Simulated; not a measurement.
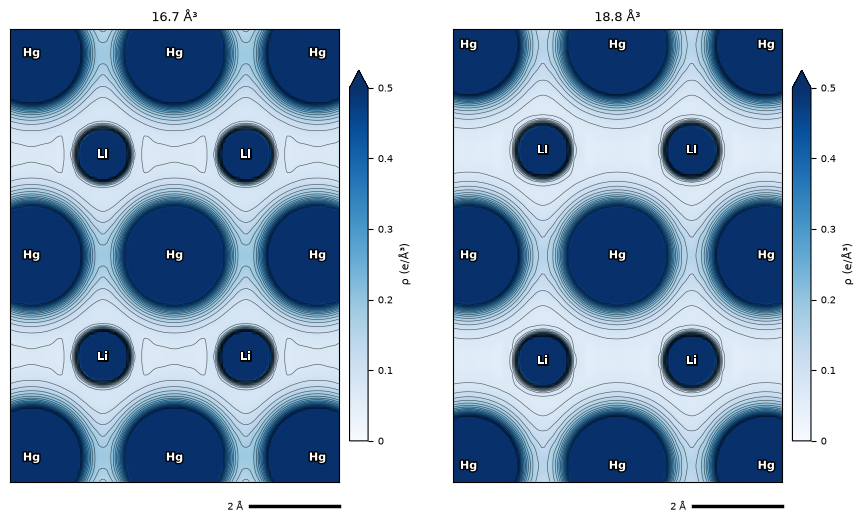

LiHg. The valence electron density of cells scaled evenly to different volumes (given per atom above each panel), on the (011) plane of each (indices in the axes of the cell below), at one length scale and on one colour scale.

Theory: Kohn-Sham DFT of a periodic cell, PBE, built-in PAW.

Core electrons are frozen (PAW), and the valence fields are smoothed inside the atomic spheres.

The largest cell:

```
Hg Li
1.0
     3.35147    0.00000    0.00000
     0.00000    3.35147    0.00000
     0.00000    0.00000    3.35147
Hg Li
1 1
Direct
  0.50000 0.50000 0.50000
  0.00000 0.00000 0.00000
```

| volume (Å³/atom) | Li–Hg contact in the plane (Å) | ρ at its midpoint (e/Å³) | pressure (GPa) | 
| --- | --- | --- | --- |
| 16.69 | 2.789 | 0.197 | 4.8 | 
| 17.05 | 2.808 | ? | ? | 
| 18.82 | 2.902 | 0.163 | 0.0 | 

> Estimate the missing row, and compare with the calculation.

Over the known rows ln ρ falls by 1.68 per Å of Li–Hg distance (the line through the two), which gives 0.191 e/Å³ at 2.808 Å; the calculation gives 0.191 e/Å³. For the pressure, a straight line in volume between the neighbouring rows gives 4.0 GPa; the calculation gives 3.7.

Timing: 3 timed runs behind this (PBE single point; inputs of 2 atoms) needed 1.7 to 1.9 s of wall time each, on one thread of Intel Xeon at 2.3 GHz. Launch command: `dft run input.yaml --threads 1 --pin off --max-ram 3584MiB --backend cpu --events-out ev --progress --plain --runs-dir out`. The hosts were shared with other jobs. The program was a development build.
